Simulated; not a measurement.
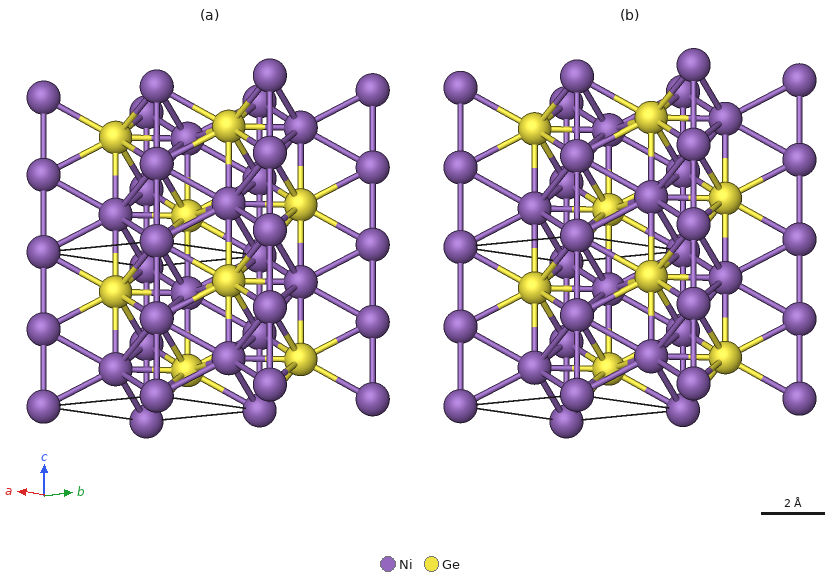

Left: solid Ni2Ge (set up in P6_3/mmc). Right: the same structure after one change, at the same scale. The picture is a ball-and-stick view of the cell of the calculation, repeated 1 × 2 × 2 with one cell outlined, seen from a free direction.

These are results of DFT PBEsol, scalar-relativistic, plane waves, PAW, not measurements. Settings: plane-wave cutoff 420 eV; k-point mesh 12 × 12 × 8; occupations gaussian; smearing width 0.1 eV; no spin polarisation.

**What distinguishes the right structure from the left one?**

Equal strain along all axes, +3.0 %, is applied. Symmetry leaves the atoms no freedom, so this is a single point.

**How do the computed properties respond?**

Among the bonded contacts that change: Ni–Ni 2.613 → 2.692 Å, Ge–Ni 2.613 → 2.692 Å, Ni–Ni 2.507 → 2.582 Å, Ge–Ni 2.507 → 2.582 Å. The space group stays P6_3/mmc (No. 194). It costs 52.6 meV per atom. Pressure: 0.0 GPa before, −14.5 GPa after. The principal stresses (compression positive) are −13.0 GPa along c and −15.3 GPa across it. All forces vanish by symmetry. It is metallic before and after.

Run times: of two of the runs behind this (PBEsol single point; inputs of 6 atoms), the shorter took 20 s of wall time and the longer 34 s, on one thread of Arm Neoverse V2. Launch command: `dft run input.yaml --threads 1 --pin off --max-ram 2560MiB --backend cpu --events-out ev --progress --plain --runs-dir out`. The hosts were shared with other jobs. The program was a development build.
